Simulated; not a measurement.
Input

```
crystal:
  lattice:
    - [2.0346373871, 1.1746984432, 7.7619725462]
    - [-2.0346373871, 1.1746984432, 7.7619725462]
    - [0.0, -2.3493968863, 7.7619725462]
  atoms:
    - { symbol: Lu, position: [0.5, 0.5, 0.5] }
    - { symbol: Rb, position: [0.0, 0.0, 0.0] }
    - { symbol: S, position: [0.7697, 0.7697, 0.7697] }
    - { symbol: S, position: [0.2303, 0.2303, 0.2303] }
hamiltonian:
  xc: pbe
  pseudopotentials: { kind: paw }
kpoints:
  mp_grid: { grid: [8, 8, 8] }
scf:
  occupations: { method: fermi_dirac, width: 0.05 }
output:
  forces: true
  stress: true
  eigenvalues: true
  write_density: true
  write_potential: true
  elf: true
  volumetric_format: npy
```

Launched as:

```sh
dft run input.yaml --threads 2 --pin off --max-ram 5120MiB --backend cpu --events-out ev --progress --plain --runs-dir out
```

Below, planes, directions and counts refer to the conventional cell (a = 4.07 Å, b = 4.07 Å, c = 23.29 Å, α = 90.00°, β = 90.00°, γ = 120.00°).

Space group R-3m; not relaxed (largest force 0.3 eV/Å); computed pressure about −2 GPa in this cell.

These are results of Kohn-Sham DFT of a periodic cell, PBE, built-in PAW, not measurements.

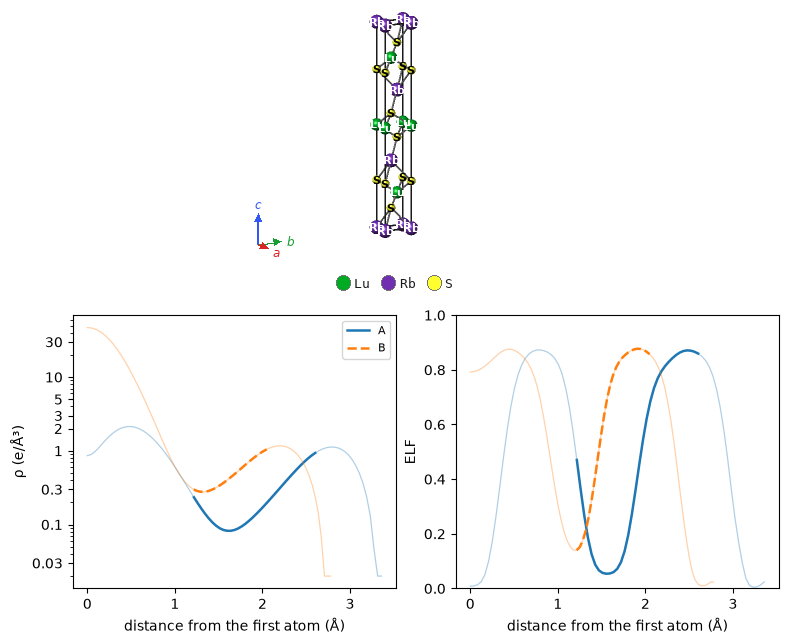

RbLuS2. Valence pseudo-density and ELF along straight lines between neighbouring atoms. Thin, pale parts lie inside the atomic spheres. The structure is drawn too.

In a PAW calculation such maps are meaningful between the atoms, not at the nuclei.

Q: Which curve belongs to which contact (Lu–S and Rb–S)? The first atom named is at distance zero.

A: Curve A: Rb–S (3.36 Å): ρ is about 0.08 e/Å³ halfway; the ELF peaks at about 0.85 in the valence shell of S, 0.9 Å from its nucleus, and drops to about 0.05 between the two atoms; an ionic contact with no shared pair. Curve B: Lu–S (2.78 Å): ρ is about 0.29 e/Å³ halfway; the ELF peaks at about 0.90 in the valence shell of S, 0.9 Å from its nucleus, and is about 0.35 at the midpoint.

Run time: the PBE single point behind this (4 atoms in its input) took 9.2 s of wall time on 2 threads of Intel Xeon at 2.7 GHz, with a peak memory of 0.52 GiB. The host was shared with other jobs. The program was a development build.
